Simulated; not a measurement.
TaS2

The calculation's input:

```
crystal:
  lattice:
    - [3.3816936074, 0.0, 0.0]
    - [-1.6908468037, 2.9286325718, 0.0]
    - [0.0, 0.0, 12.3809602665]
  atoms:
    - { symbol: Ta, position: [1.0, 1.0, 0.0], spin: 1.0 }
    - { symbol: S, position: [0.3333333333, 0.6666666667, 0.122284911] }
    - { symbol: S, position: [0.6666666667, 0.3333333333, 0.377715089] }
    - { symbol: Ta, position: [1.0, 1.0, 0.5], spin: -1.0 }
    - { symbol: S, position: [0.3333333333, 0.6666666667, 0.622284911] }
    - { symbol: S, position: [0.6666666667, 0.3333333333, 0.877715089] }
basis:
  ecutwfc: 500
  ecutrho_ratio: 4
kpoints:
  mp_grid: { grid: [12, 12, 3] }
hamiltonian:
  xc: r2scan
scf:
  occupations: { method: gaussian, width: 0.05 }
output:
  forces: true
  stress: true
  eigenvalues: true
  populations: true
  write_density: true
  write_potential: true
  elf: true
  volumetric_format: npy
magnetization:
  spin_polarized: true
```

Run with:

```sh
dft run input.yaml --threads 4 --pin off --max-ram 7168MiB --backend cpu --events-out ev --progress --plain --runs-dir out
```

Space group P-3m1; started from the TaS2 prototype; the program warned that a starting moment wasn't kept; spin-polarised, but the moments vanished.

Level of theory: DFT r2SCAN, scalar-relativistic, plane waves, PAW.

**Predict the valence pseudo-density and electron localisation function between the atoms.**

Ta–S (2.47 Å): ρ at the midpoint is about 0.53 e/Å³; the ELF peaks at about 0.85 in the valence shell of S, 0.8 Å from its nucleus, and is about 0.40 at the midpoint.

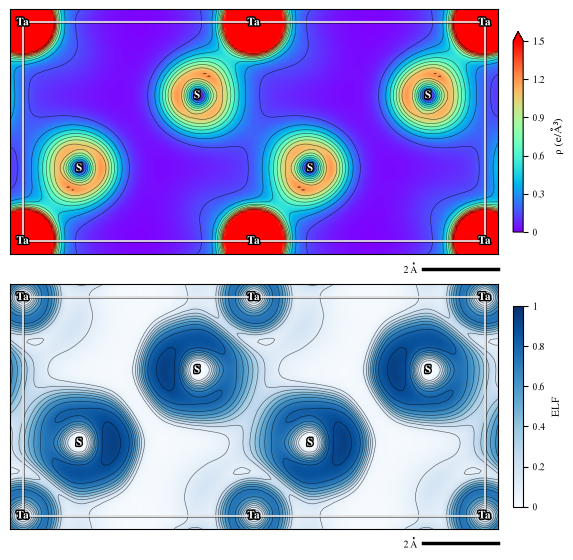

Computed valence pseudo-density and electron localisation function on the (110) plane of the calculation cell, in this order. 

In a PAW calculation such maps are meaningful between the atoms, not at the nuclei.

Run time: the r2SCAN single point behind this (6 atoms in its input) took 31 s of wall time on 4 threads of Arm Neoverse V2, with a peak memory of 1 GiB. The host was shared, so the time is rough. The program was a development build.
